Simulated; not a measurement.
# Field-gradient calculation, with input and output: H$_{5}$NF$_{2}$ (part 2 of 2)

The same run, continued: H$_{5}$NF$_{2}$ (Pmna, 32 atoms in the cell); DFT, PBE, plane-wave PAW, default files, scalar-relativistic, no spin polarisation; cutoff 420 eV, 3×6×3 k-mesh, Fermi–Dirac smearing of 0.02 eV. The structure derives from a Materials Project entry.

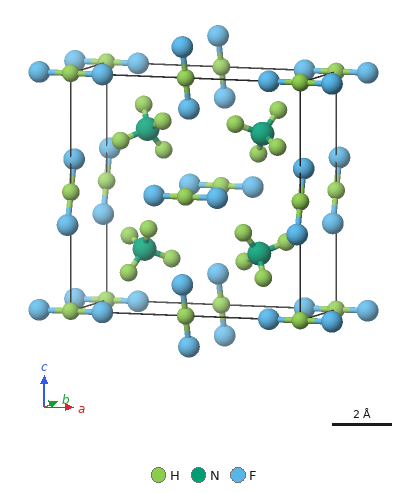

Fig. 1: The structure (ball-and-stick view of the cell of the calculation, seen slightly off an axis).

Output, continued:
```
--- PAW observables at the nuclei: V_zz in 10²¹ V/m², potentials from the cell's mean, atoms counted from 1 ---
  atom   1  H  V_zz =    +2.804749   η = 0.0053   by run symmetry: allowed   C_q = +0.1938 MHz
            electrostatic potential = -33.328796 V   contact ρ = 2.991246 e/Å³
  atom   2  H  V_zz =    +2.804749   η = 0.0053   by run symmetry: allowed   C_q = +0.1938 MHz
            electrostatic potential = -33.328796 V   contact ρ = 2.991246 e/Å³
  atom   3  H  V_zz =    +2.804749   η = 0.0053   by run symmetry: allowed   C_q = +0.1938 MHz
            electrostatic potential = -33.328796 V   contact ρ = 2.991246 e/Å³
  atom   4  H  V_zz =    +2.804749   η = 0.0053   by run symmetry: allowed   C_q = +0.1938 MHz
            electrostatic potential = -33.328796 V   contact ρ = 2.991246 e/Å³
  atom   5  H  V_zz =    +2.804749   η = 0.0053   by run symmetry: allowed   C_q = +0.1938 MHz
            electrostatic potential = -33.328796 V   contact ρ = 2.991246 e/Å³
  atom   6  H  V_zz =    +2.804749   η = 0.0053   by run symmetry: allowed   C_q = +0.1938 MHz
            electrostatic potential = -33.328796 V   contact ρ = 2.991246 e/Å³
  atom   7  H  V_zz =    +2.804749   η = 0.0053   by run symmetry: allowed   C_q = +0.1938 MHz
            electrostatic potential = -33.328796 V   contact ρ = 2.991246 e/Å³
  atom   8  H  V_zz =    +2.804749   η = 0.0053   by run symmetry: allowed   C_q = +0.1938 MHz
            electrostatic potential = -33.328796 V   contact ρ = 2.991246 e/Å³
  atom   9  H  V_zz =    +2.789167   η = 0.0026   by run symmetry: allowed   C_q = +0.1927 MHz
            electrostatic potential = -33.327251 V   contact ρ = 2.989099 e/Å³
  atom  10  H  V_zz =    +2.789167   η = 0.0026   by run symmetry: allowed   C_q = +0.1927 MHz
            electrostatic potential = -33.327251 V   contact ρ = 2.989099 e/Å³
  atom  11  H  V_zz =    +2.789167   η = 0.0026   by run symmetry: allowed   C_q = +0.1927 MHz
            electrostatic potential = -33.327251 V   contact ρ = 2.989099 e/Å³
  atom  12  H  V_zz =    +2.789167   η = 0.0026   by run symmetry: allowed   C_q = +0.1927 MHz
            electrostatic potential = -33.327251 V   contact ρ = 2.989099 e/Å³
  atom  13  H  V_zz =    +0.958006   η = 0.1101   by run symmetry: allowed   C_q = +0.0662 MHz
            electrostatic potential = -32.113770 V   contact ρ = 2.162117 e/Å³
  atom  14  H  V_zz =    +0.958006   η = 0.1101   by run symmetry: allowed   C_q = +0.0662 MHz
            electrostatic potential = -32.113770 V   contact ρ = 2.162117 e/Å³
  atom  15  H  V_zz =    +0.955725   η = 0.0318   by run symmetry: allowed   C_q = +0.0660 MHz
            electrostatic potential = -32.176116 V   contact ρ = 2.152341 e/Å³
  atom  16  H  V_zz =    +0.955725   η = 0.0318   by run symmetry: allowed   C_q = +0.0660 MHz
            electrostatic potential = -32.176116 V   contact ρ = 2.152341 e/Å³
  atom  17  H  V_zz =    +2.789167   η = 0.0026   by run symmetry: allowed   C_q = +0.1927 MHz
            electrostatic potential = -33.327251 V   contact ρ = 2.989099 e/Å³
  atom  18  H  V_zz =    +2.789167   η = 0.0026   by run symmetry: allowed   C_q = +0.1927 MHz
            electrostatic potential = -33.327251 V   contact ρ = 2.989099 e/Å³
  atom  19  H  V_zz =    +2.789167   η = 0.0026   by run symmetry: allowed   C_q = +0.1927 MHz
            electrostatic potential = -33.327251 V   contact ρ = 2.989099 e/Å³
  atom  20  H  V_zz =    +2.789167   η = 0.0026   by run symmetry: allowed   C_q = +0.1927 MHz
            electrostatic potential = -33.327251 V   contact ρ = 2.989099 e/Å³
  atom  21  N  V_zz =    +0.081968   η = 0.0401   by run symmetry: allowed   C_q = +0.0405 MHz
            electrostatic potential = -505.559877 V   contact ρ = 1410.719755 e/Å³
  atom  22  N  V_zz =    +0.081968   η = 0.0401   by run symmetry: allowed   C_q = +0.0405 MHz
            electrostatic potential = -505.559877 V   contact ρ = 1410.719755 e/Å³
  atom  23  N  V_zz =    +0.081968   η = 0.0401   by run symmetry: allowed   C_q = +0.0405 MHz
            electrostatic potential = -505.559877 V   contact ρ = 1410.719755 e/Å³
  atom  24  N  V_zz =    +0.081968   η = 0.0401   by run symmetry: allowed   C_q = +0.0405 MHz
            electrostatic potential = -505.559877 V   contact ρ = 1410.719755 e/Å³
  atom  25  F  V_zz =    +9.437854   η = 0.5162   by run symmetry: allowed
            electrostatic potential = -732.081504 V   contact ρ = 3127.063321 e/Å³
  atom  26  F  V_zz =    +9.437854   η = 0.5162   by run symmetry: allowed
            electrostatic potential = -732.081504 V   contact ρ = 3127.063321 e/Å³
  atom  27  F  V_zz =    +9.437854   η = 0.5162   by run symmetry: allowed
            electrostatic potential = -732.081504 V   contact ρ = 3127.063321 e/Å³
  atom  28  F  V_zz =    +9.437854   η = 0.5162   by run symmetry: allowed
            electrostatic potential = -732.081504 V   contact ρ = 3127.063321 e/Å³
  atom  29  F  V_zz =   +10.015144   η = 0.1898   by run symmetry: allowed
            electrostatic potential = -732.155676 V   contact ρ = 3127.025404 e/Å³
  atom  30  F  V_zz =   +10.015144   η = 0.1898   by run symmetry: allowed
            electrostatic potential = -732.155676 V   contact ρ = 3127.025404 e/Å³
  atom  31  F  V_zz =   +10.015144   η = 0.1898   by run symmetry: allowed
            electrostatic potential = -732.155676 V   contact ρ = 3127.025404 e/Å³
  atom  32  F  V_zz =   +10.015144   η = 0.1898   by run symmetry: allowed
            electrostatic potential = -732.155676 V   contact ρ = 3127.025404 e/Å³
--- Band table (eV; the first three rows and the last of 16) ---
  k-point 0: bands = ["-22.7300", "-22.6634", "-22.5537", "-22.5230", "-21.5354", "-21.5016", "-21.4264", "-21.3964", "-17.4772", "-17.4343", "-17.4250", "-17.4234", "-7.6000", "-7.4957", "-7.2994", "-7.2349", "-7.2264", "-7.0925", "-6.9914", "-6.9022", "-6.7949", "-6.7413", "-6.6512", "-6.5549", "-6.4552", "-6.0557", "-6.0548", "-5.9440", "-3.4706", "-3.4018", "-3.0045", "-2.9475", "-2.8271", "-2.8212", "-2.7830", "-2.6880", "-2.6016", "-2.4906", "-2.4432", "-2.3920", "-2.3885", "-2.3316", "-2.3267", "-2.3033", "-2.2391", "-2.2337", "-2.2084", "-2.1601", "5.0151", "7.7070", "7.7586", "7.7600", "7.8766", "7.8914", "9.5652", "9.8808", "10.0887", "10.1168", "10.1767", "10.4177", "10.4190", "11.0079", "11.1670", "11.5994", "11.8329", "11.9594", "12.1097", "12.2248", "12.3397", "12.5070", "12.6560", "12.7092", "13.9381", "13.9712", "14.1643", "14.2236", "14.2494", "14.3132", "14.5155", "14.6201"]
  k-point 1: bands = ["-22.7091", "-22.6736", "-22.5545", "-22.5367", "-21.5270", "-21.5101", "-21.4166", "-21.4017", "-17.4640", "-17.4379", "-17.4319", "-17.4264", "-7.5230", "-7.4538", "-7.4507", "-7.1767", "-7.1702", "-7.0846", "-7.0081", "-7.0009", "-6.8993", "-6.8057", "-6.5655", "-6.4822", "-6.3378", "-6.1232", "-6.0454", "-5.9964", "-3.3323", "-3.2452", "-3.1601", "-2.8998", "-2.8798", "-2.8265", "-2.6990", "-2.6570", "-2.5845", "-2.4905", "-2.4735", "-2.4687", "-2.4285", "-2.3762", "-2.3131", "-2.3024", "-2.2701", "-2.2422", "-2.2297", "-2.1900", "5.4429", "6.5030", "7.8140", "7.8741", "8.0425", "8.8659", "9.0711", "9.8059", "10.0134", "10.2700", "10.3418", "10.5093", "10.5123", "10.7448", "11.2474", "11.7729", "11.8300", "11.9272", "11.9962", "12.1426", "12.1865", "12.4558", "12.4891", "12.6112", "13.3204", "13.5124", "14.2620", "14.2831", "14.6128", "14.6384", "14.6694", "14.9544"]
  k-point 2: bands = ["-22.7128", "-22.6545", "-22.5430", "-22.5154", "-21.5222", "-21.4936", "-21.4161", "-21.3907", "-17.4428", "-17.4316", "-17.3976", "-17.3887", "-7.6037", "-7.4843", "-7.2919", "-7.2078", "-7.2074", "-7.1076", "-7.0443", "-6.9708", "-6.9347", "-6.9117", "-6.7541", "-6.7183", "-6.3498", "-6.1998", "-6.1146", "-5.9665", "-3.3115", "-3.3045", "-3.0149", "-2.9678", "-2.9051", "-2.8405", "-2.8308", "-2.7725", "-2.7318", "-2.4793", "-2.4736", "-2.4472", "-2.3981", "-2.3694", "-2.3117", "-2.3056", "-2.2869", "-2.2727", "-2.2525", "-2.2373", "5.5514", "7.8990", "8.0033", "8.0205", "8.0501", "8.2904", "9.9623", "10.0128", "10.0590", "10.1052", "10.3728", "10.8384", "10.8528", "11.0925", "11.1925", "11.2415", "11.3426", "11.5708", "11.6413", "11.7307", "11.9773", "12.0037", "12.2217", "12.4356", "13.2948", "13.8265", "13.8541", "14.0270", "14.4689", "14.4953", "14.5841", "14.8605"]
  k-point 15: bands = ["-22.6410", "-22.6315", "-22.5138", "-22.5079", "-21.4764", "-21.4732", "-21.3805", "-21.3774", "-17.3596", "-17.3470", "-17.3317", "-17.3160", "-7.6965", "-7.6681", "-7.5764", "-7.5682", "-7.2938", "-7.2506", "-7.2085", "-7.1615", "-6.9895", "-6.9638", "-6.9006", "-6.8316", "-6.3929", "-6.2602", "-6.0454", "-5.9742", "-3.3038", "-3.1978", "-3.1943", "-3.1391", "-3.0949", "-2.9878", "-2.9500", "-2.8680", "-2.6487", "-2.6265", "-2.6242", "-2.5716", "-2.4740", "-2.4237", "-2.4140", "-2.3914", "-2.3677", "-2.3261", "-2.2467", "-2.2418", "8.4484", "8.6346", "8.6905", "8.8257", "8.8887", "9.0299", "9.2222", "9.3595", "9.9183", "10.1822", "10.3651", "10.3670", "10.4036", "10.6201", "10.6376", "10.8526", "11.1547", "11.2548", "11.3263", "11.5435", "11.5784", "11.9501", "12.0563", "12.4503", "13.4917", "13.7298", "13.8156", "13.9879", "14.0326", "14.1217", "14.2013", "14.3263"]
--- Löwdin populations: 32 sites ---
  site symbol       q [e]
     0      H      0.6553
     1      H      0.6553
     2      H      0.6553
     3      H      0.6553
     4      H      0.6553
     5      H      0.6553
     6      H      0.6553
     7      H      0.6553
     8      H      0.6554
     9      H      0.6554
    10      H      0.6554
    11      H      0.6554
    12      H      0.5633
    13      H      0.5633
    14      H      0.5614
    15      H      0.5614
    16      H      0.6554
    17      H      0.6554
    18      H      0.6554
    19      H      0.6554
    20      N      5.5235
    21      N      5.5235
    22      N      5.5235
    23      N      5.5235
    24      F      7.5359
    25      F      7.5359
    26      F      7.5359
    27      F      7.5359
    28      F      7.5402
    29      F      7.5402
    30      F      7.5402
    31      F      7.5402
  spilling = 0.009027 (of n_electrons = 96.000000)
```

File populations.tsv:
```
# site	symbol	l	j	q
# orbitals = lowdin
# n_electrons = 96.000000
# spilling = 0.009027
0	H	0_1S	-	0.655277
1	H	0_1S	-	0.655277
2	H	0_1S	-	0.655277
3	H	0_1S	-	0.655277
4	H	0_1S	-	0.655277
5	H	0_1S	-	0.655277
6	H	0_1S	-	0.655277
7	H	0_1S	-	0.655277
8	H	0_1S	-	0.655398
9	H	0_1S	-	0.655398
10	H	0_1S	-	0.655398
11	H	0_1S	-	0.655398
12	H	0_1S	-	0.563322
13	H	0_1S	-	0.563322
14	H	0_1S	-	0.561376
15	H	0_1S	-	0.561376
16	H	0_1S	-	0.655398
17	H	0_1S	-	0.655398
18	H	0_1S	-	0.655398
19	H	0_1S	-	0.655398
20	N	0_2S	-	1.269511
20	N	1_2P	-	4.254031
21	N	0_2S	-	1.269511
21	N	1_2P	-	4.254031
22	N	0_2S	-	1.269511
22	N	1_2P	-	4.254031
23	N	0_2S	-	1.269511
23	N	1_2P	-	4.254031
24	F	0_2S	-	1.882845
24	F	1_2P	-	5.653030
25	F	0_2S	-	1.882845
25	F	1_2P	-	5.653030
26	F	0_2S	-	1.882845
26	F	1_2P	-	5.653030
27	F	0_2S	-	1.882845
27	F	1_2P	-	5.653030
28	F	0_2S	-	1.882966
28	F	1_2P	-	5.657265
29	F	0_2S	-	1.882966
29	F	1_2P	-	5.657265
30	F	0_2S	-	1.882966
30	F	1_2P	-	5.657265
31	F	0_2S	-	1.882966
31	F	1_2P	-	5.657265
```

Summary:

| quantity | value |
| --- | --- |
| outcome | converged |
| space group (tolerance 0.01 Å) | Pmna (53) |
| electrons treated | 96 |
| free energy | −8333.6895 eV |
| Fermi energy | 1.448 eV |
| gap on the k-point mesh | 7.18 eV |
| pressure | 3.43 GPa |
| field gradient V_zz (10²¹ V/m²) | H 2.80, H 2.80, H 2.80, H 2.80, H 2.80, H 2.80, H 2.80, H 2.80 (the first 8 of 32 sites) |
| largest force (length of the vector) | 0.282 eV/Å |
| hardware | 1 thread of an x86-64 CPU, shared host |
| wall time | 12 s |
| peak memory | 0.62 GiB |
